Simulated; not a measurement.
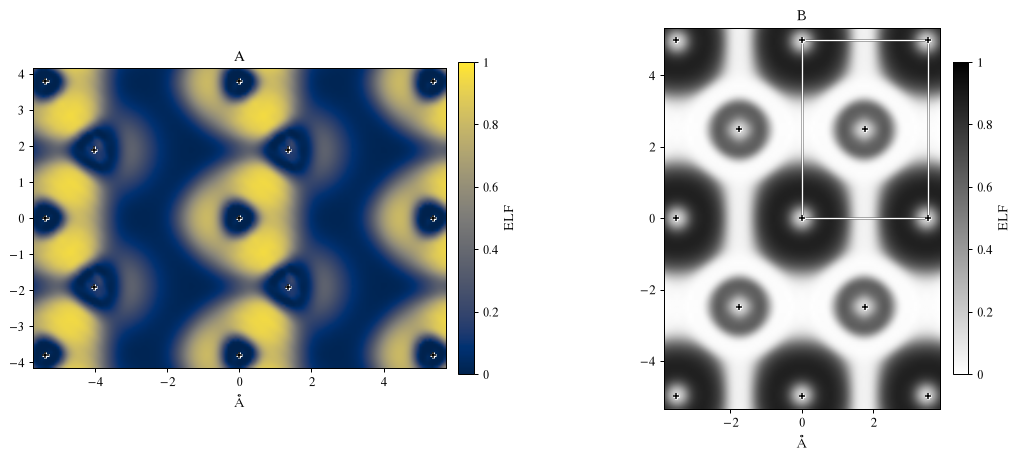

The electron localisation function of 2 systems, each on a plane through atoms (crosses mark nuclei in the plane).

Level of theory: Kohn-Sham DFT of a periodic cell, LDA, built-in PAW.

System 1: AlP, the (011) plane of the conventional cell. Space group F-43m; computed pressure about 3 GPa in this cell.

System 2: NaCl, the (101̄) plane of the conventional cell. Space group Pm-3m; a structure from a database of computed crystals, not necessarily the ambient phase; computed pressure about −3 GPa in this cell.

```yaml
crystal:
  lattice:
    - [3.52538, 0.00000, 0.00000]
    - [0.00000, 3.52538, 0.00000]
    - [0.00000, 0.00000, 3.52538]
  atoms:
    - { symbol: Cl, position: [0.50000, 0.50000, 0.50000] }
    - { symbol: Na, position: [0.00000, 0.00000, 0.00000] }
```

### Match each panel to its system.

Panel A is system 1, AlP: the plane holds P and Al. Al–P (2.33 Å): the ELF peaks at about 0.95 between the atoms (localised, covalent bonding). Panel B is system 2, NaCl: the plane holds Cl and Na. Na–Cl (3.05 Å): the ELF is about 0.35 at the midpoint (an ionic contact with no shared pair).

Timing: of two timed runs behind this (LDA single point; inputs of 2 atoms), the shorter took 1.1 s of wall time and the longer 1.2 s, on one thread of Intel Xeon at 2.3 GHz. The hosts were shared, so the times are rough. The program was a development build.
